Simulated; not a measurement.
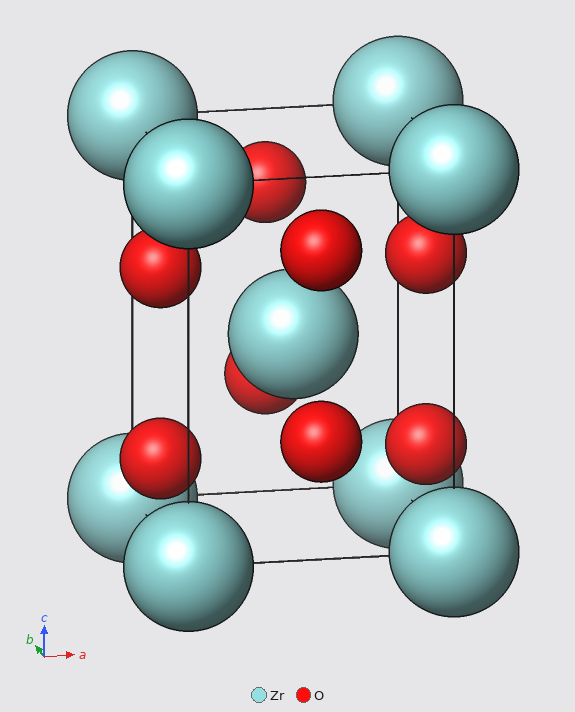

Structure drawing (spheres-only), viewed slightly off an axis. The wireframe shows the simulation cell.

The input file of the run:
```yaml
crystal:
  lattice:
    - [3.6210708598, 0.0, 0.0]
    - [0.0, 3.6210708598, 0.0]
    - [0.0, 0.0, 5.2824584839]
  atoms:
    - { symbol: Zr, position: [0.0, 0.0, 0.0] }
    - { symbol: Zr, position: [0.5, 0.5, 0.5] }
    - { symbol: O, position: [0.0, 0.5, 0.1927881315] }
    - { symbol: O, position: [0.0, 0.5, 0.6927881315] }
    - { symbol: O, position: [0.5, 0.0, 0.3072118685] }
    - { symbol: O, position: [0.5, 0.0, 0.8072118685] }
basis:
  ecutwfc: 420
kpoints:
  mp_grid: { grid: [6, 6, 6] }
  band_path:
    path:
      - [[0.0, 0.0, 0.0], [0.0, 0.5, 0.0], [0.5, 0.5, 0.0], [0.0, 0.0, 0.0], [0.0, 0.0, 0.5], [0.0, 0.5, 0.5], [0.5, 0.5, 0.5], [0.0, 0.0, 0.5]]
      - [[0.0, 0.5, 0.0], [0.0, 0.5, 0.5]]
      - [[0.5, 0.5, 0.0], [0.5, 0.5, 0.5]]
    npoints: 14
hamiltonian:
  xc: pbesol
scf:
  occupations: { method: gaussian, width: 0.02 }
  n_extra_bands: 15
output:
  forces: true
  stress: true
  eigenvalues: true
  populations: true
  dos: { projected: true, de: 0.02, nscf_kmesh: { grid: [9, 9, 9] } }
  bader: true
  write_density: true
  write_potential: true
  elf: true
  volumetric_format: npy
```
Run as:
```sh
dft run input.yaml --threads 2 --pin off --max-ram 5120MiB --backend cpu --events-out ev --progress --plain --runs-dir out
```

Results below were computed with DFT PBEsol, scalar-relativistic, plane waves, PAW; the settings were plane waves up to 420 eV, k-grid 6×6×6, Gaussian smearing of 0.02 eV, no spin polarisation.

### How charged are the atoms, by the Bader scheme?

Zr +2.59 e; O -1.29 e.

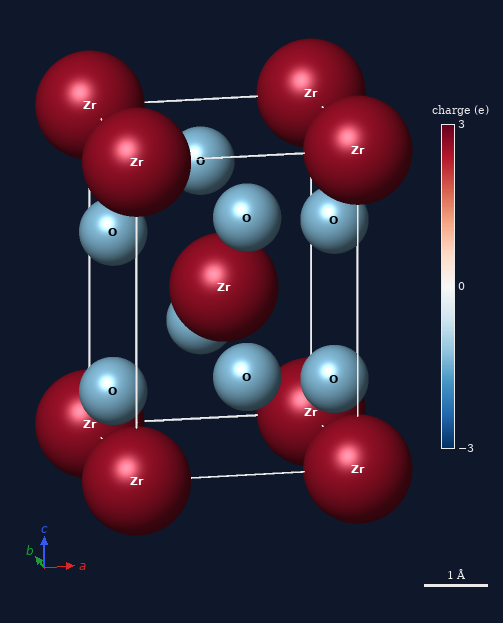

The atoms coloured by those charges.

The initial geometry was a structure as deposited in the Crystallography Open Database. Earlier steps of the study may have refined or changed the cell and positions. It went into a calculation with the program.

At this level of theory the cell isn't at rest (stretched, at -7 GPa), so its distances can differ from those at equilibrium, the more so the softer the solid.

Cost: a run of the PBEsol single point behind this (6 atoms in its input) took 26 s on 2 threads of Arm Neoverse V2, with a peak memory of 0.45 GiB. The host was shared with other jobs. The program was a development build.
